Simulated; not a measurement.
**Band-structure calculation of InAs**

- system: InAs (2 atoms in the cell)
- method: DFT, PBEsol, PAW with the program's default frozen-core files, scalar-relativistic, no spin polarisation

The structure derives from an entry of the Crystallography Open Database. It belongs to a series of runs on one base structure; here: functional pbesol, PAW files. Figures and captions count atoms from 1; the log counts them from 0 in places.

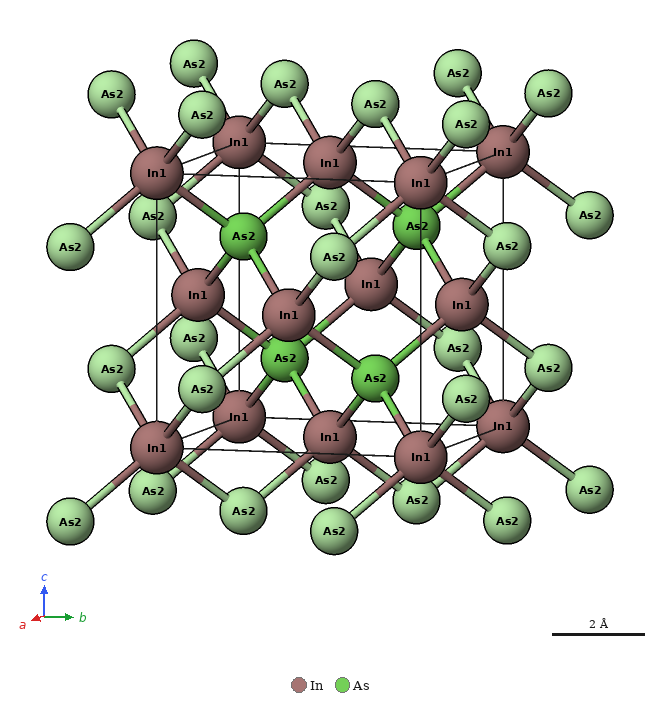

Fig. 1: The structure (ball-and-stick view of the cell 4 times as large as that of the calculation, set on its symmetry axes, seen slightly off an axis; neighbours outside the cell are drawn fainter; atoms are numbered from 1 in the order of the input). An atom can appear more than once, as a periodic image. Near neighbours in the periodic cell (some may lie outside the picture): In has 4 As at 2.62 Å; As has 4 In at 2.62 Å.

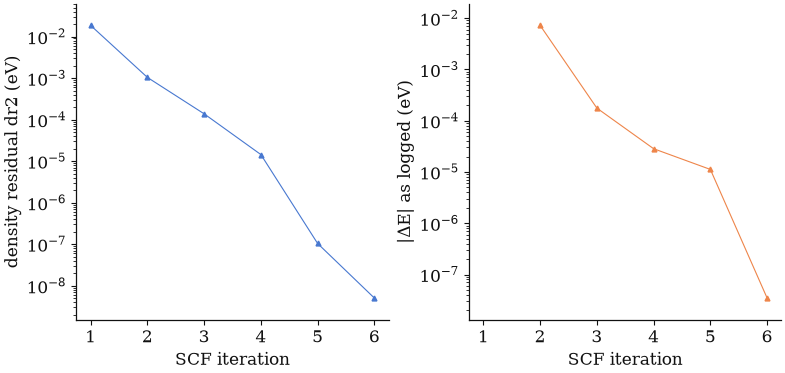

Fig. 2: Convergence of the self-consistent field: density residual dr2 and size of the energy change against the SCF iteration. The residual falls at every step.

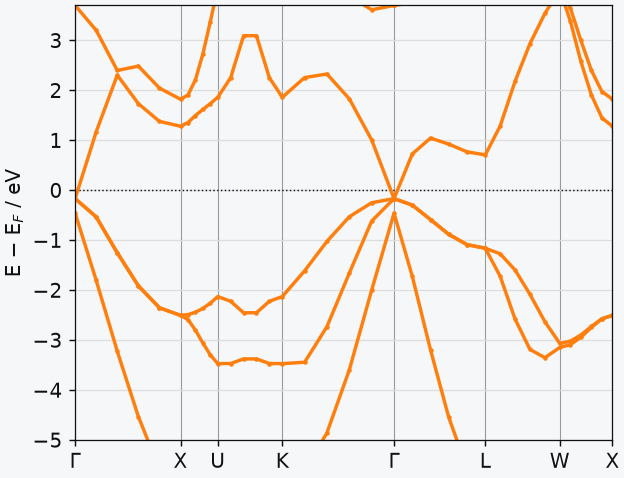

Fig. 3: Band structure along Γ–X–U–K–Γ–L–W–X, with energies from the Fermi level. Bands cross the Fermi level: a metal at this level of theory.

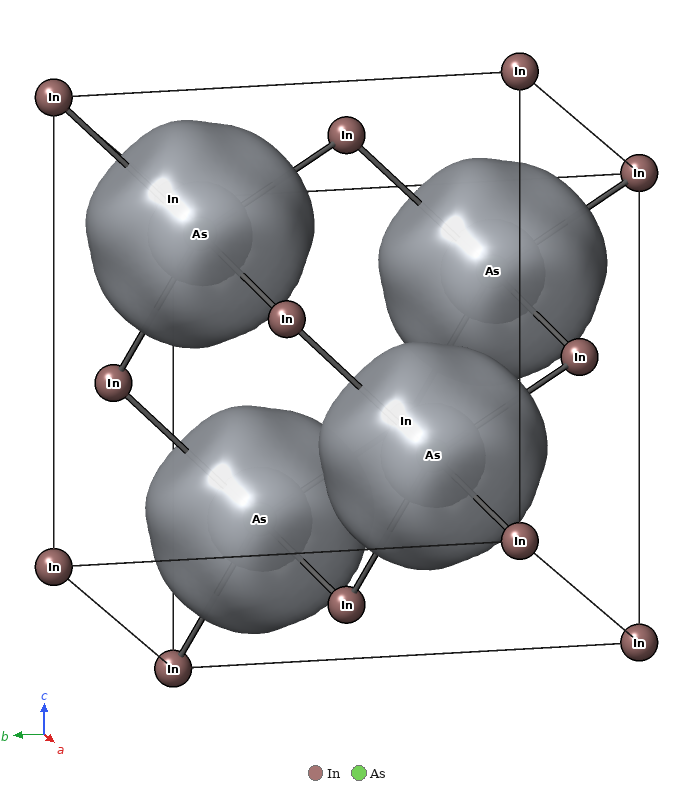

Fig. 4: Isosurface of the electron localisation function at 0.55 (grey), seen at an oblique angle. Only the valence region is drawn (cores and ρ < 0.01 e/Å³ removed). Sticks mark near contacts. The outline is the cell set on symmetry axes. Values along some short contacts: In–As (2.62 Å): the ELF peaks at about 0.75 between the atoms. The plotted fields are those of the smooth pseudo-waves, so they aren't physical inside the PAW spheres.

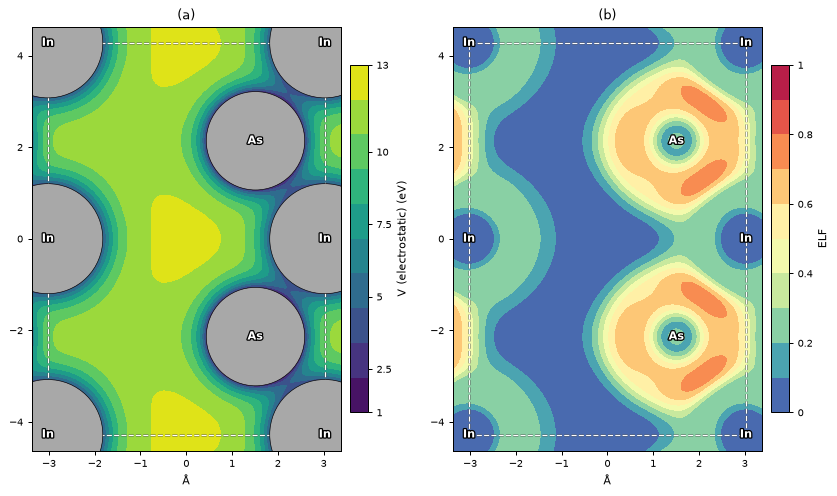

Fig. 5: (a) electrostatic potential (local pseudopotential plus Hartree) felt by an electron; (b) electron localisation function on the (101) plane of the conventional cell. Grey discs, where drawn, cover atomic cores. The section cuts through In and As sites. In–As (2.62 Å): the ELF peaks at about 0.75 between the atoms. Outside the cores the potential energy rises away from the atoms and is highest about 2.6 Å from the nearest atoms; outside the discs it spans about 11 eV, and its zero is arbitrary.

These pictures come from the run below.

**The input**
```yaml
crystal:
  lattice:
    - [0.0, 3.024, 3.024]
    - [3.024, 0.0, 3.024]
    - [3.024, 3.024, 0.0]
  atoms:
    - { symbol: In, position: [0.0, 0.0, 0.0] }
    - { symbol: As, position: [0.75, 0.75, 0.75] }
kpoints:
  mp_grid: { grid: [10, 10, 10] }
  band_path:
    path:
      - [0.0, 0.0, 0.0]
      - [-0.5, -0.5, 0.0]
      - [-0.375, -0.375, 0.25]
      - [-0.375, 0.0, 0.375]
      - [0.0, 0.0, 0.0]
      - [0.0, 0.0, 0.5]
      - [-0.5, -0.25, 0.25]
      - [-0.5, -0.5, 0.0]
    npoints: 5
scf:
  occupations: { method: fermi_dirac, width: 0.08 }
hamiltonian:
  xc: pbesol
  pseudopotentials: { kind: paw }
output:
  forces: true
  stress: true
  eigenvalues: true
  efg: { contact_densities: true }
  write_density: true
  write_potential: true
  elf: true
  volumetric_format: npy
```

Command:
```bash
dft run input.yaml --threads 1 --pin off --max-ram 2048MiB --backend cpu --events-out ev --progress --plain --runs-dir out
```

**What the program printed**
```
In: output.efg is read without spin–orbit coupling, which moves field gradients at and beside such atoms by some per cent and up to a factor of two; PAW files take it under magnetization.noncollinear and magnetization.spin_orbit
Engine: dft, x86_64-unknown-linux-gnu
Pseudopotentials: kind: paw
Pseudopotential: In, paw, valence charge 13, recommended cutoff 420 eV (normal), In.paw
Pseudopotential: As, paw, valence charge 15, recommended cutoff 420 eV (normal), As.paw
Functional definition: PBEsol
  exchange = pbesol_x
  correlation = pbesol_c
Crystal: 2 atoms, lattice volume = 55.306 Å³
Basis set: ecut = 420 eV, 1067 PW (Γ), exchange–correlation on 60×60×60 points (8 copies of the dense FFT grid, shifted against one another)
Bands: 18, of which v1, the nominal top of the filled ones, is band 14 counted from 1 (13 counted from 0)
Symmetry: 24 space group operations
Space group: F-43m (ITA 216), of the structure as read, at distance tolerance 3.8e-5 Å
k-points: 47 of 1000 (time reversal used)
Non-local potential: In, projectors of the file, l = 0: 2, l = 1: 2, l = 2: 2, l = 3: 2
Non-local potential: As, projectors of the file, l = 0: 2, l = 1: 2, l = 2: 3, l = 3: 1
PAW form: soft (Blöchl's): semilocal exchange-correlation on the pseudo side does not see the compensation charge
PAW frozen core: In, regenerated for the run's functional, and the local potential with it (the file was generated under x = pbe(κ = 0.804, μ = 0.2195149727645171), c = pbe(β = 0.06672455060314922))
PAW frozen core: As, regenerated for the run's functional, and the local potential with it (the file was generated under x = pbe(κ = 0.804, μ = 0.2195149727645171), c = pbe(β = 0.06672455060314922))
PAW one-centre angular grid: In, 590 points (default); XC on 64 Gauss nodes
PAW one-centre angular grid: As, 590 points (default); XC on 64 Gauss nodes
Initial density: superposition of atomic densities (neutral atoms: chi_scale 0, normalization atom), corrected by the library's trained network
Initial wavefunctions: pseudopotential atomic-orbital guess
Functional: x = pbesol(κ = 0.804, μ = 0.12345679012345678), c = pbesol(β = 0.046)
SCF iter   1: F=—  HF=-10338.831845 eV  |F-HF|=—  |Δ(HF+E_count)|=         —  Δρ=4.42e-3  dr2=1.86e-2  ethr=1.77e-3  ⟨swp⟩=5.8  Hψ=4164  notcnv=0
preconditioner: auto → none  [insulator: Δε(μ)=0.825 eV  Ē_g=14.624 eV  σ=0.080 eV  W_gap=0.88  n_scr=14 (ndim 8)  ℏωp=21.2 eV  f_vac=0.107  D(μ)=0.02/eV (n_scr^D=0)  ε∞_Penn≈3.1]
SCF iter   2: F=—  HF=-10338.824621 eV  |F-HF|=—  |Δ(HF+E_count)|=   7.22e-3  Δρ=1.49e-3  dr2=1.04e-3  ethr=6.63e-5  ⟨swp⟩=2.0  Hψ=1591  notcnv=0
SCF iter   3: F=—  HF=-10338.824445 eV  |F-HF|=—  |Δ(HF+E_count)|=   1.76e-4  Δρ=4.90e-4  dr2=1.38e-4  ethr=3.70e-6  ⟨swp⟩=2.0  Hψ=1504  notcnv=0
SCF iter   4: F=—  HF=-10338.824473 eV  |F-HF|=—  |Δ(HF+E_count)|=   2.84e-5  Δρ=2.04e-4  dr2=1.44e-5  ethr=4.93e-7  ⟨swp⟩=2.0  Hψ=1015  notcnv=0
SCF iter   5: F=—  HF=-10338.824484 eV  |F-HF|=—  |Δ(HF+E_count)|=   1.12e-5  Δρ=1.69e-5  dr2=1.04e-7  ethr=5.14e-8  ⟨swp⟩=2.0  Hψ=1005  notcnv=0
SCF iter   6: F=-10338.824484 eV  HF=-10338.824484 eV  |F-HF|=4.05e-9  |Δ(HF+E_count)|=   3.47e-8  Δρ=3.65e-6  dr2=5.04e-9  ethr=3.57e-10  ⟨swp⟩=9.2  Hψ=5971  notcnv=0
SCF 1 converged in 6 iterations: F = -10338.824484 eV  dr2 = 5.04e-9
  greatest PAW one-centre occupation: 0.999 electrons in one spin orbital (limit 2), on the As atom at site 1 (counted from 0), in its partial waves of l = 2
NSCF: frozen V_eff on 36 k-points
SCF converged after 6 iterations
Free energy (F): -10338.824484 eV
Harris-Foulkes:  -10338.824484 eV  (|F-HF|=4.05e-9)
Internal energy: -10338.823774 eV  (E = F + TS)
E sigma→0 (E₀):  -10338.824129 eV
Entropy (-TS):   -0.000710 eV (-0.355 meV/atom)
Fermi energy:    7.867462 eV
--- Per-component energies (eV) ---
  E_band       = -315.886197
  E_kinetic    = 347.260158
  E_local      = -3278.402449  (includes V_loc(G=0)·N_el)
  E_nonlocal   = -299.751890
  E_hartree    = 1583.444181
  E_xc         = -292.100932
  E_vxc        = -179.104720  (∫ρ·V_xc dr)
  E_paw        = -5877.691265  (= ΣΔE_a)
  E_vpaw       = -72.772145  (= ΣTr[D̂ρ^β])
  E_aug_tail   = 0.000034  (compensation charges beyond the density's cutoff)
  E_ewald      = -2522.783943
  E_core_change = 1.202331  (= ΣΔE_core)
  E_smearing   = -0.000710  (= −TS)
  E_closure    = 0.000000  (closes the sum)
  Σ components = -10338.824484   (vs F -10338.824484, Δ=0.00e0)
--- Forces (eV/Å), atoms counted from 1 ---
  atom   1  In    -0.00000000     0.00000000     0.00000000
  atom   2  As     0.00000000    -0.00000000    -0.00000000
  max |Σ_I F_I| component: 1.83e-16 eV/Å
--- Stress (GPa, compression-positive) ---
        1.129243      -0.000000      -0.000000
       -0.000000       1.129243       0.000000
       -0.000000       0.000000       1.129243
  P = ⅓ Tr σ = 1.1292 GPa (11.292 kbar)
--- PAW observables at the nuclei: V_zz in 10²¹ V/m², potentials from the cell's mean, atoms counted from 1 ---
  atom   1  In V_zz =    +0.000000   η = 0.0000   by run symmetry: forbidden
            electrostatic potential = -7936.582569 V   contact ρ = 1131359.826152 e/Å³
  atom   2  As V_zz =    +0.000000   η = 0.0000   by run symmetry: forbidden
            electrostatic potential = -4514.763596 V   contact ρ = 235053.844989 e/Å³
--- Band table (eV; the first three rows and the last of 47) ---
  k-point 0: bands = ["-27.3117", "-27.3117", "-27.3117", "-27.3037", "-27.3037", "-6.6345", "-6.6345", "-6.6345", "-6.5061", "-6.5061", "-4.1875", "7.4107", "7.7020", "7.7020", "7.7020", "11.5699", "11.5699", "11.5699"]
  k-point 1: bands = ["-27.3117", "-27.3117", "-27.3117", "-27.3037", "-27.3037", "-6.6483", "-6.6305", "-6.6305", "-6.5063", "-6.5063", "-4.0825", "6.1464", "7.5723", "7.5723", "8.5961", "11.6215", "11.7603", "11.7603"]
  k-point 2: bands = ["-27.3117", "-27.3116", "-27.3116", "-27.3036", "-27.3036", "-6.6826", "-6.6210", "-6.6210", "-6.5060", "-6.5060", "-3.7848", "4.6726", "7.2816", "7.2816", "8.9139", "12.1408", "12.1408", "12.2414"]
  k-point 46: bands = ["-27.3118", "-27.3115", "-27.3112", "-27.3037", "-27.3033", "-6.8015", "-6.5802", "-6.5587", "-6.5249", "-6.4960", "-2.1162", "1.9606", "4.7773", "4.8470", "11.2575", "11.5200", "13.3735", "14.0984"]
```

**File rho_z.tsv**
```
# z_ang	rho[e/angstrom^3]
# format = dft-planar-average/11
# lattice	0.000000000	3.024000000	3.024000000
# lattice	3.024000000	0.000000000	3.024000000
# lattice	3.024000000	3.024000000	0.000000000
# sites	2
# site	49	0.000000000	0.000000000	0.000000000
# site	33	4.536000000	4.536000000	4.536000000
0.000000	8.456566e-1
0.142553	7.850625e-1
0.285105	6.727391e-1
0.427658	5.336937e-1
0.570211	3.955871e-1
0.712764	2.788219e-1
0.855316	1.931330e-1
0.997869	1.379986e-1
1.140422	1.062253e-1
1.282975	8.939888e-2
1.425527	8.182063e-2
1.568080	8.073951e-2
1.710633	8.489733e-2
1.853185	9.390605e-2
1.995738	1.079310e-1
2.138291	1.280682e-1
2.280844	1.590057e-1
2.423396	2.131578e-1
2.565949	3.127839e-1
2.708502	4.820721e-1
2.851055	7.220814e-1
2.993607	9.826508e-1
3.136160	1.170076e0
3.278713	1.208378e0
3.421265	1.104396e0
3.563818	9.445932e-1
3.706371	8.251145e-1
3.848924	7.879701e-1
3.991476	8.126107e-1
4.134029	8.475474e-1
```

**File v_z.tsv**
```
# z_ang	v_es[eV]	v_tot[eV]
# format = dft-planar-average/11
# xc	pbesol
# density_cutoff_ev	1680
# datasets	In=:simpson_from_first_knot:soft:shift=-803670	As=:simpson_from_first_knot:soft:shift=-1129921
# lattice	0.000000000	3.024000000	3.024000000
# lattice	3.024000000	0.000000000	3.024000000
# lattice	3.024000000	3.024000000	0.000000000
# sites	2
# site	49	0.000000000	0.000000000	0.000000000
# site	33	4.536000000	4.536000000	4.536000000
0.000000	3.532164e-1	-1.137356e1
0.142553	1.155555e0	-1.018312e1
0.285105	1.986730e0	-8.843160e0
0.427658	2.908303e0	-7.304472e0
0.570211	3.997641e0	-5.510626e0
0.712764	5.235457e0	-3.520410e0
0.855316	6.554309e0	-1.468519e0
0.997869	7.837847e0	4.415159e-1
1.140422	8.933532e0	1.976908e0
1.282975	9.718522e0	2.992749e0
1.425527	1.020984e1	3.575071e0
1.568080	1.048760e1	3.875359e0
1.710633	1.056740e1	3.902373e0
1.853185	1.043874e1	3.625538e0
1.995738	1.003015e1	2.976818e0
2.138291	9.307484e0	1.924443e0
2.280844	8.421863e0	6.371325e-1
2.423396	7.617801e0	-6.186773e-1
2.565949	7.053566e0	-1.671835e0
2.708502	6.729165e0	-2.495074e0
2.851055	6.521815e0	-3.183432e0
2.993607	6.242578e0	-3.911105e0
3.136160	5.655212e0	-4.912180e0
3.278713	4.644125e0	-6.321796e0
3.421265	3.316487e0	-8.039375e0
3.563818	1.895760e0	-9.806514e0
3.706371	6.361967e-1	-1.132154e1
3.848924	-2.280797e-1	-1.232067e1
3.991476	-5.401836e-1	-1.264124e1
4.134029	-2.919585e-1	-1.227380e1
```

**Results in brief**

```json
{"quantity": "outcome", "value": "converged"}
{"quantity": "space group (tolerance 0.01 Å)", "value": "F-43m (216)"}
{"quantity": "electrons treated", "value": "28"}
{"quantity": "free energy", "value": "−10338.8245 eV"}
{"quantity": "Fermi energy", "value": "7.867 eV"}
{"quantity": "pressure", "value": "1.13 GPa"}
{"quantity": "field gradient V_zz (10²¹ V/m²)", "value": "zero at all sites"}
{"quantity": "electronic character", "value": "metal"}
{"quantity": "largest force (length of the vector)", "value": "under 0.001 eV/Å"}
{"quantity": "hardware", "value": "1 thread of Intel Xeon (Granite Rapids), 32 GiB of memory available, shared host"}
{"quantity": "wall time", "value": "4.6 s"}
{"quantity": "peak memory", "value": "0.48 GiB"}
```

**Remarks**

Warnings of the run: the field gradients leave out spin–orbit coupling.
